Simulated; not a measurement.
# Single-point calculation of CoO (part 2 of 2)

Continued. System: CoO (2 atoms in the cell). Method: DFT PBE+U+J, spin-orbit coupling, plane waves, PAW, U = 3 eV, J = 0.7 eV on Co atom 1 d; cutoff 420 eV, 9×9×9 k-mesh, Gaussian smearing of 0.05 eV. The structure derives from an entry of the Crystallography Open Database. It belongs to a series of runs on one base structure; here: from atoms, default search.

Geometry of the input (Å; fractional positions):
```
-1.5080  1.5080  2.1073
1.5080  -1.5080  2.1073
1.5080  1.5080  -2.1073
Co 0.0000  0.0000  0.0000
O  0.5000  0.5000  0.0000
```

**The program's output, continued**
```
SCF iter   1: F=—  HF=-5692.857613 eV  |F-HF|=—  |Δ(HF+E_count)|=         —  Δρ=4.28e-1  dr2=2.84e1  dr2_m=4.09e0  ethr=3.10e-3  |M|=1.52e0 ∫|m|=1.52e0 μB  |m|>n=0.0e0 m-floor=0.0e0 τ_xc=0.0e0 mc-row=0.0e0  β_m=0.30  ⟨swp⟩=6.9  Hψ=20263  notcnv=0  defer=34
preconditioner: auto → none  [metal: Δε(μ)=0.002 eV  Ē_g=12.977 eV  σ=0.050 eV  W_gap=0.03  n_scr=8 (ndim 8)  ℏωp=32.8 eV  f_vac=0.000  D(μ)=4.32/eV (n_scr^D=64)  sad-step TF]
SCF iter   2: F=—  HF=-5691.067123 eV  |F-HF|=—  |Δ(HF+E_count)|=    1.79e0  Δρ=1.36e-1  dr2=1.68e0  dr2_m=6.56e-1  ethr=3.10e-3  |M|=3.00e0 ∫|m|=3.00e0 μB  |m|>n=0.0e0 m-floor=0.0e0 τ_xc=2.1e-4 mc-row=0.0e0  β_m=1.00  ⟨swp⟩=3.0  Hψ=9530  notcnv=0  defer=397
SCF iter   3: F=—  HF=-5690.890450 eV  |F-HF|=—  |Δ(HF+E_count)|=   1.77e-1  Δρ=7.02e-2  dr2=3.72e-1  dr2_m=7.21e-3  ethr=3.10e-3  |M|=2.99e0 ∫|m|=3.00e0 μB  |m|>n=0.0e0 m-floor=0.0e0 τ_xc=9.3e-4 mc-row=0.0e0  β_m=0.30  ⟨swp⟩=2.4  Hψ=7179  notcnv=0  defer=446
SCF iter   4: F=—  HF=-5691.142110 eV  |F-HF|=—  |Δ(HF+E_count)|=   2.52e-1  Δρ=3.12e-2  dr2=7.35e-2  dr2_m=4.28e-2  ethr=1.62e-3  |M|=2.84e0 ∫|m|=2.84e0 μB  |m|>n=0.0e0 m-floor=0.0e0 τ_xc=1.6e-3 mc-row=0.0e0  β_m=0.30  ⟨swp⟩=2.1  Hψ=6981  notcnv=0  defer=461
Mixer restart at iter 4: flushing history
spin-set hold released at iteration 4 (site moments contracting): the magnetisation degrees of freedom join the quasi-Newton model from the next iteration; the mixer history was flushed
SCF iter   5: F=—  HF=-5691.302511 eV  |F-HF|=—  |Δ(HF+E_count)|=   1.60e-1  Δρ=2.98e-2  dr2=9.97e-2  dr2_m=1.14e-2  ethr=3.19e-4  |M|=2.99e0 ∫|m|=2.99e0 μB  |m|>n=0.0e0 m-floor=0.0e0 τ_xc=2.0e-3 mc-row=0.0e0  β_m=0.39  ⟨swp⟩=2.7  Hψ=6122  notcnv=0  defer=473
SCF iter   6: F=—  HF=-5691.430256 eV  |F-HF|=—  |Δ(HF+E_count)|=   1.28e-1  Δρ=3.05e-2  dr2=6.47e-2  dr2_m=4.10e-2  ethr=3.19e-4  |M|=2.83e0 ∫|m|=2.84e0 μB  |m|>n=0.0e0 m-floor=0.0e0 τ_xc=2.8e-3 mc-row=0.0e0  β_m=0.36  ⟨swp⟩=2.4  Hψ=6770  notcnv=0  defer=473
SCF iter   7: F=—  HF=-5691.588245 eV  |F-HF|=—  |Δ(HF+E_count)|=   1.58e-1  Δρ=2.46e-2  dr2=1.87e-2  dr2_m=2.69e-2  ethr=2.81e-4  |M|=2.89e0 ∫|m|=2.89e0 μB  |m|>n=0.0e0 m-floor=0.0e0 τ_xc=4.2e-3 mc-row=0.0e0  β_m=0.35  ⟨swp⟩=2.0  Hψ=5069  notcnv=0  defer=473
SCF iter   8: F=—  HF=-5691.757543 eV  |F-HF|=—  |Δ(HF+E_count)|=   1.69e-1  Δρ=1.74e-2  dr2=9.14e-3  dr2_m=1.36e-2  ethr=8.11e-5  |M|=2.96e0 ∫|m|=2.97e0 μB  |m|>n=0.0e0 m-floor=0.0e0 τ_xc=7.9e-3 mc-row=0.0e0  β_m=0.61  ⟨swp⟩=2.8  Hψ=8242  notcnv=0  defer=477
SCF iter   9: F=—  HF=-5691.886926 eV  |F-HF|=—  |Δ(HF+E_count)|=   1.29e-1  Δρ=2.82e-2  dr2=5.59e-2  dr2_m=3.33e-2  ethr=3.98e-5  |M|=2.98e0 ∫|m|=2.99e0 μB  |m|>n=0.0e0 m-floor=0.0e0 τ_xc=1.6e-2 mc-row=0.0e0  β_m=0.82  ⟨swp⟩=2.6  Hψ=7423  notcnv=0  defer=477
SCF iter  10: F=—  HF=-5691.909953 eV  |F-HF|=—  |Δ(HF+E_count)|=   2.30e-2  Δρ=1.93e-2  dr2=1.03e-2  dr2_m=1.66e-2  ethr=3.98e-5  |M|=2.99e0 ∫|m|=2.99e0 μB  |m|>n=0.0e0 m-floor=0.0e0 τ_xc=1.3e-2 mc-row=0.0e0  β_m=0.91  ⟨swp⟩=2.0  Hψ=8323  notcnv=0  defer=477
SCF iter  11: F=—  HF=-5691.893303 eV  |F-HF|=—  |Δ(HF+E_count)|=   1.66e-2  Δρ=2.03e-2  dr2=1.11e-2  dr2_m=1.84e-2  ethr=3.98e-5  |M|=2.98e0 ∫|m|=2.99e0 μB  |m|>n=0.0e0 m-floor=0.0e0 τ_xc=1.4e-2 mc-row=0.0e0  β_m=0.46  ⟨swp⟩=2.0  Hψ=7226  notcnv=0  defer=477
SCF iter  12: F=-5692.004925 eV  HF=-5691.996701 eV  |F-HF|=8.22e-3  |Δ(HF+E_count)|=   1.03e-1  Δρ=8.55e-3  dr2=4.80e-3  dr2_m=1.80e-3  ethr=3.98e-5  |M|=2.98e0 ∫|m|=2.99e0 μB  |m|>n=0.0e0 m-floor=0.0e0 τ_xc=2.1e-2 mc-row=0.0e0  β_m=0.66  ⟨swp⟩=2.0  Hψ=8273  notcnv=0  defer=476
SCF iter  13: F=-5692.023366 eV  HF=-5692.010257 eV  |F-HF|=1.31e-2  |Δ(HF+E_count)|=   1.36e-2  Δρ=2.51e-2  dr2=2.04e-2  dr2_m=2.82e-2  ethr=2.09e-5  |M|=2.97e0 ∫|m|=2.99e0 μB  |m|>n=0.0e0 m-floor=0.0e0 τ_xc=2.5e-2 mc-row=0.0e0  β_m=0.86  ⟨swp⟩=2.2  Hψ=7341  notcnv=0  defer=476
SCF iter  14: F=-5692.022796 eV  HF=-5692.016931 eV  |F-HF|=5.86e-3  |Δ(HF+E_count)|=   6.67e-3  Δρ=1.84e-2  dr2=1.30e-2  dr2_m=1.53e-2  ethr=2.09e-5  |M|=2.97e0 ∫|m|=2.99e0 μB  |m|>n=0.0e0 m-floor=0.0e0 τ_xc=2.6e-2 mc-row=0.0e0  β_m=0.93  ⟨swp⟩=2.1  Hψ=8032  notcnv=0  defer=475
SCF iter  15: F=-5691.999563 eV  HF=-5691.947083 eV  |F-HF|=5.25e-2  |Δ(HF+E_count)|=   6.98e-2  Δρ=3.94e-2  dr2=6.51e-2  dr2_m=6.95e-2  ethr=2.09e-5  |M|=2.97e0 ∫|m|=2.98e0 μB  |m|>n=0.0e0 m-floor=0.0e0 τ_xc=2.8e-2 mc-row=0.0e0  β_m=0.97  ⟨swp⟩=2.2  Hψ=7272  notcnv=0  defer=475  recentre
SCF iter  16: F=-5692.018904 eV  HF=-5692.023464 eV  |F-HF|=4.56e-3  |Δ(HF+E_count)|=   7.64e-2  Δρ=6.91e-3  dr2=7.24e-3  dr2_m=2.19e-4  ethr=2.09e-5  |M|=2.98e0 ∫|m|=2.99e0 μB  |m|>n=0.0e0 m-floor=0.0e0 τ_xc=2.3e-2 mc-row=0.0e0  β_m=0.89  ⟨swp⟩=2.1  Hψ=8364  notcnv=0  defer=476
SCF iter  17: F=-5692.027004 eV  HF=-5692.026274 eV  |F-HF|=7.30e-4  |Δ(HF+E_count)|=   2.81e-3  Δρ=2.31e-3  dr2=2.19e-4  dr2_m=2.35e-4  ethr=2.09e-5  |M|=2.98e0 ∫|m|=2.99e0 μB  |m|>n=0.0e0 m-floor=0.0e0 τ_xc=2.3e-2 mc-row=0.0e0  β_m=0.92  ⟨swp⟩=2.0  Hψ=6098  notcnv=0  defer=476
SCF iter  18: F=-5692.028029 eV  HF=-5692.027995 eV  |F-HF|=3.41e-5  |Δ(HF+E_count)|=   1.72e-3  Δρ=5.96e-4  dr2=4.47e-5  dr2_m=2.31e-5  ethr=9.50e-7  |M|=2.98e0 ∫|m|=2.99e0 μB  |m|>n=0.0e0 m-floor=0.0e0 τ_xc=2.4e-2 mc-row=0.0e0  β_m=0.96  ⟨swp⟩=2.0  Hψ=6403  notcnv=0  defer=476
SCF iter  19: F=-5692.028210 eV  HF=-5692.028189 eV  |F-HF|=2.12e-5  |Δ(HF+E_count)|=   1.94e-4  Δρ=3.97e-4  dr2=3.98e-6  dr2_m=1.08e-5  ethr=1.94e-7  |M|=2.98e0 ∫|m|=2.99e0 μB  |m|>n=0.0e0 m-floor=0.0e0 τ_xc=2.3e-2 mc-row=0.0e0  β_m=0.98  ⟨swp⟩=2.7  Hψ=5967  notcnv=0  defer=476
SCF iter  20: F=-5692.028257 eV  HF=-5692.028278 eV  |F-HF|=2.14e-5  |Δ(HF+E_count)|=   8.96e-5  Δρ=5.50e-4  dr2=2.93e-5  dr2_m=3.36e-6  ethr=1.73e-8  |M|=2.98e0 ∫|m|=2.99e0 μB  |m|>n=0.0e0 m-floor=0.0e0 τ_xc=2.3e-2 mc-row=0.0e0  β_m=0.98  ⟨swp⟩=2.6  Hψ=6553  notcnv=0  defer=476
SCF iter  21: F=-5692.028302 eV  HF=-5692.028300 eV  |F-HF|=2.87e-6  |Δ(HF+E_count)|=   2.11e-5  Δρ=1.59e-4  dr2=1.84e-6  dr2_m=1.42e-6  ethr=1.73e-8  |M|=2.98e0 ∫|m|=2.99e0 μB  |m|>n=0.0e0 m-floor=0.0e0 τ_xc=2.3e-2 mc-row=0.0e0  β_m=0.99  ⟨swp⟩=2.2  Hψ=6428  notcnv=0  defer=476
SCF iter  22: F=-5692.028320 eV  HF=-5692.028319 eV  |F-HF|=6.91e-7  |Δ(HF+E_count)|=   1.97e-5  Δρ=9.40e-5  dr2=2.97e-7  dr2_m=5.30e-7  ethr=7.98e-9  |M|=2.98e0 ∫|m|=2.99e0 μB  |m|>n=0.0e0 m-floor=0.0e0 τ_xc=2.3e-2 mc-row=0.0e0  β_m=1.00  ⟨swp⟩=2.0  Hψ=6398  notcnv=0  defer=476
SCF iter  23: F=-5692.028325 eV  HF=-5692.028325 eV  |F-HF|=2.65e-7  |Δ(HF+E_count)|=   5.56e-6  Δρ=6.74e-5  dr2=5.53e-7  dr2_m=1.59e-7  ethr=1.29e-9  |M|=2.98e0 ∫|m|=2.99e0 μB  |m|>n=0.0e0 m-floor=0.0e0 τ_xc=2.3e-2 mc-row=0.0e0  β_m=1.00  ⟨swp⟩=2.4  Hψ=6490  notcnv=0  defer=476
SCF iter  24: F=-5692.028326 eV  HF=-5692.028325 eV  |F-HF|=3.22e-8  |Δ(HF+E_count)|=   7.10e-7  Δρ=3.06e-5  dr2=1.12e-7  dr2_m=5.67e-8  ethr=1.29e-9  |M|=2.98e0 ∫|m|=2.99e0 μB  |m|>n=0.0e0 m-floor=0.0e0 τ_xc=2.3e-2 mc-row=0.0e0  β_m=1.00  ⟨swp⟩=2.0  Hψ=6399  notcnv=0  defer=476
SCF iter  25: F=-5692.028326 eV  HF=-5692.028326 eV  |F-HF|=6.00e-8  |Δ(HF+E_count)|=   3.86e-7  Δρ=3.12e-5  dr2=1.38e-7  dr2_m=3.66e-8  ethr=4.35e-10  |M|=2.98e0 ∫|m|=2.99e0 μB  |m|>n=0.0e0 m-floor=0.0e0 τ_xc=2.3e-2 mc-row=0.0e0  β_m=1.00  ⟨swp⟩=13.6  Hψ=28138  notcnv=0
SCF iter  26: F=-5692.028326 eV  HF=-5692.028326 eV  |F-HF|=1.08e-8  |Δ(HF+E_count)|=   1.95e-7  Δρ=7.59e-6  dr2=4.06e-9  dr2_m=5.72e-9  ethr=4.35e-10  |M|=2.98e0 ∫|m|=2.99e0 μB  |m|>n=0.0e0 m-floor=0.0e0 τ_xc=2.3e-2 mc-row=0.0e0  ⟨swp⟩=5.9  Hψ=22452  notcnv=0
at 1 of the mixer's solves, the last at iteration 11, it left a direction of its history that read negative out of its fit and stepped the other way along it
SCF 1 converged in 26 iterations: F = -5692.028326 eV  dr2 = 4.06e-9
  greatest PAW one-centre occupation: 1.002 electrons in one spin orbital (limit 2), on the Co atom at site 0 (counted from 0), in its partial waves of l = 1
```

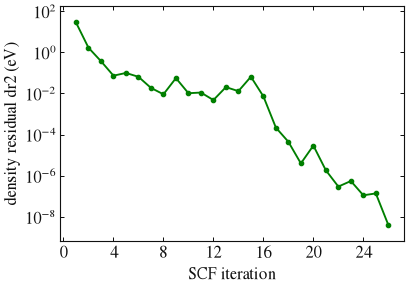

Fig. 1: Convergence of the self-consistent field: density residual dr2 against the SCF iteration. The residual falls unevenly and jumps up by a factor of two or more 4 times on the way down.

```
SCF converged after 26 iterations
Magnetization: |M| = 2.9765 μB,  M = (+2.9765, -0.0000, -0.0000) μB
Absolute magnetization: 2.9912 μB (∫|m|, with the PAW one-centre terms)
  site 0: m = (+2.5582, -0.0000, -0.0000) μB, |m| = 2.5582 μB  (R = 0.87 Å)
  site 1: m = (+0.2416, -0.0000, -0.0000) μB, |m| = 0.2416 μB  (R = 0.87 Å)
Free energy (F): -5692.028326 eV
Harris-Foulkes:  -5692.028326 eV  (|F-HF|=1.08e-8)
Internal energy: -5692.028326 eV  (E = F + TS)
E sigma→0 (E₀):  -5692.028326 eV
Fermi energy:    14.209629 eV
--- Per-component energies (eV) ---
  E_band       = -310.435299
  E_kinetic    = 617.752032
  E_local      = -3420.952429  (includes V_loc(G=0)·N_el)
  E_nonlocal   = 514.933876
  E_hartree    = 1404.565105
  E_xc         = -228.929188
  E_vxc        = -294.185350  (∫ρ·V_xc dr)
  E_hubbard    = 0.119872  (on-site DFT+U / exact-exchange correction)
  E_vhub       = -8.147679  (the Hubbard potential's part of the band-sum identity)
  E_paw        = -1677.530479  (= ΣΔE_a)
  E_vpaw       = -528.970729  (= ΣTr[D̂ρ^β])
  E_aug_tail   = 0.002470  (compensation charges beyond the density's cutoff)
  E_ewald      = -2901.989586
  E_smearing   = -0.000000  (= −TS)
  E_closure    = 0.000000  (closes the sum)
  Σ components = -5692.028326   (vs F -5692.028326, Δ=0.00e0)
--- DFT+U+J on-site energies (Liechtenstein; fll double counting; per corrected site; eV) ---
  site 0 (l=d): U=3.0000  J=0.7000  Tr N=7.2934  E_int=60.974735  E_dc=60.854862  E_U=0.119872
--- Hubbard shell moments (per corrected site; Tr N, ν in electrons; μ in μ_B) ---
  shell 0: Tr N=7.2934  μ_S=(+2.6614, -0.0000, -0.0000)  μ_L=(+0.2188, +0.0000, +0.0000)  μ=(+2.8802, +0.0000, -0.0000)  ν=0.1358 along (+1.000, +0.000, -0.000)
--- Forces (eV/Å), atoms counted from 1 ---
  atom   1  Co     0.00000000     0.00000000     0.00000000
  atom   2  O      0.00000000     0.00000000     0.00000000
  max |Σ_I F_I| component: 0.00e0 eV/Å
--- Stress (GPa, compression-positive) ---
       12.775279       0.000000       0.000000
        0.000000       7.339649       0.000000
        0.000000       0.000000      11.351192
  P = ⅓ Tr σ = 10.4887 GPa (104.887 kbar)
--- Band table (eV; the first three rows and the last of 125) ---
  k-point 0: bands = ["-83.0334", "-79.8047", "-47.2867", "-46.2721", "-45.8711", "-43.4989", "-42.8551", "-42.6046", "-5.9822", "-5.5798", "8.4832", "9.1440", "9.3559", "10.3048", "10.4215", "11.1326", "11.1866", "11.1982", "11.2278", "11.2830", "11.5700", "11.6442", "11.6619", "14.5673", "15.0532", "15.0564", "15.4226", "15.7150", "30.7213", "30.7968", "31.8011", "32.1622"]
  k-point 1: bands = ["-83.0330", "-79.8043", "-47.2889", "-46.2749", "-45.8737", "-43.5017", "-42.8588", "-42.6076", "-5.8119", "-5.4054", "8.3585", "8.4342", "9.2321", "10.0862", "10.1194", "10.3214", "10.8019", "10.8684", "11.3310", "11.3753", "11.5897", "11.7693", "12.1286", "14.6863", "15.2218", "15.6523", "16.2467", "17.0968", "28.7790", "29.2461", "30.9318", "31.0470"]
  k-point 2: bands = ["-83.0316", "-79.8026", "-47.2941", "-46.2819", "-45.8799", "-43.5086", "-42.8676", "-42.6149", "-5.4050", "-4.9662", "7.1755", "8.3198", "8.7703", "9.3019", "9.7827", "9.8635", "10.3808", "10.4375", "11.4489", "11.4743", "11.6832", "11.8643", "12.5048", "14.9290", "15.4373", "15.9934", "18.4354", "19.4535", "27.1159", "27.3469", "27.7938", "28.2597"]
  k-point 124: bands = ["-83.0286", "-79.7992", "-47.3109", "-46.2898", "-45.8953", "-43.5270", "-42.8761", "-42.6336", "-4.7355", "-4.1299", "7.3408", "7.7452", "8.8699", "8.8891", "9.3322", "9.4175", "9.6749", "10.2571", "10.8152", "10.9055", "11.1618", "11.4353", "12.4639", "15.6984", "15.9181", "16.1386", "20.2184", "21.1663", "24.0456", "24.5846", "25.1996", "25.8229"]
Occupation matrices written to [file]
--- Löwdin populations: 2 sites ---
  site symbol       q [e]
     0     Co     15.8126
     1      O      7.0611
  spilling = 0.005493 (of n_electrons = 23.000000)
--- Occupation matrices: 1 shell (run DFT+U table (all-electron-ortho-atomic); ε = 1.15e-2) ---
  Co0 d_3D: site group D4h (4/mmm)
  Co0 d_3D spinor Tr n = 7.2934  λ = 0.061 0.130 0.141 0.982 0.991 0.996 0.996 0.998 0.998 0.999  [yz 0.99 (T2g 1.00) E3/2g(0.57) | 2× xy 0.50 (Eg 0.93) E3/2g(0.56) | 7× xz 0.28 (T2g 0.70) E3/2g(0.61)]
  Tr n, λ and their labels are of the run-group-symmetrised matrices; stabiliser: 8 of 32 elements of G0×{1,Θ} (closed), max defect 1.2e-15 at τ = 2.4e-3
```

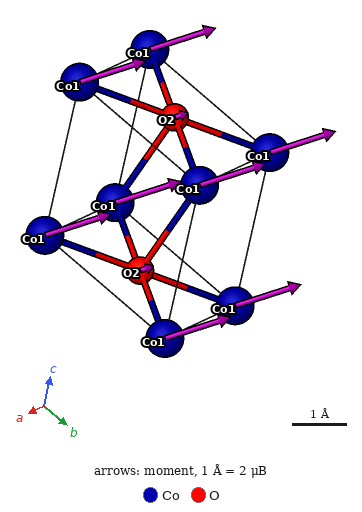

Fig. 2: Magnetic moments of the sites as pink arrows (ball-and-stick view of the cell of the calculation, seen slightly off an axis; atoms are numbered from 1 in the order of the input); small moments hardly show. Site moments: Co1 (2.60 μB); O2 (0.56 μB). They are counted near the atoms and needn't add up to the moment of the cell.

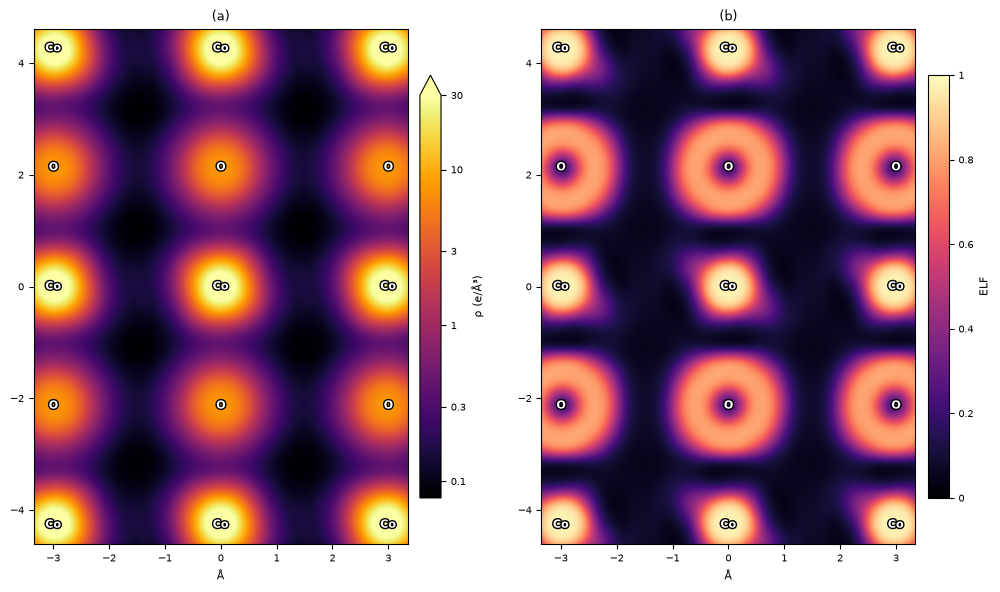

Fig. 3: (a) valence charge density (pseudo); (b) electron localisation function on the (110) plane of the calculation cell. The plane passes through Co and O nuclei. Co–O (2.13 Å): ρ at the midpoint is about 0.41 e/Å³; the ELF is about 0.10 at the midpoint. Away from the nuclei the density in this plane falls to 0.08 e/Å³ at its lowest. The strong features right at Co lie inside the PAW spheres (semicore, d or f shells) and say nothing about bonding. In a PAW calculation such maps are meaningful between the atoms, not at the nuclei.

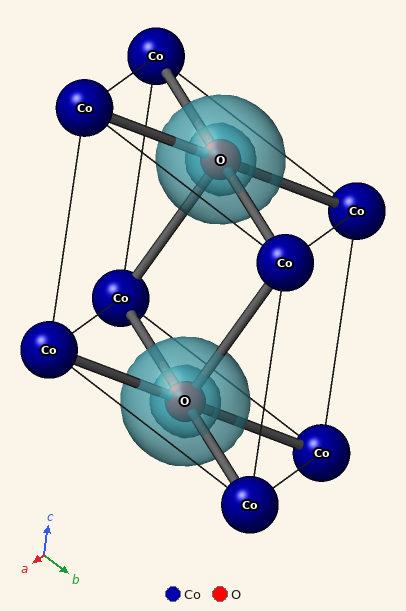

Fig. 4: Isosurface of the electron localisation function at 0.75 (cyan), seen slightly off an axis. Core shells and regions of very low density are left out. Sticks mark near contacts. The outline is the calculation cell. Profiles from the grid: Co–O (2.11 Å): the ELF is about 0.10 at the midpoint.

**Results in brief**

| quantity | value |
| --- | --- |
| outcome | converged |
| space group (tolerance 0.01 Å) | I4/mmm (139) |
| electrons treated | 23 |
| free energy | −5692.0283 eV |
| Fermi energy | 14.210 eV |
| gap on the k-point mesh | 0.72 eV |
| net moment of the cell | 2.98 μB |
| integrated absolute moment | 2.99 μB |
| pressure | 10.49 GPa |
| largest force (length of the vector) | under 0.001 eV/Å |
| wall time | 33 s (CPU time 66 s) |
| peak memory | 0.57 GiB |

**Remarks**

The program warns: the SCF threshold is looser than advised for the printed stress. The cell is under a pressure of 10.5 GPa at this level, so it is not at its volume of zero pressure.

Hardware: 2 threads of Arm Neoverse V2. The host was shared with other jobs. The program was a development build.
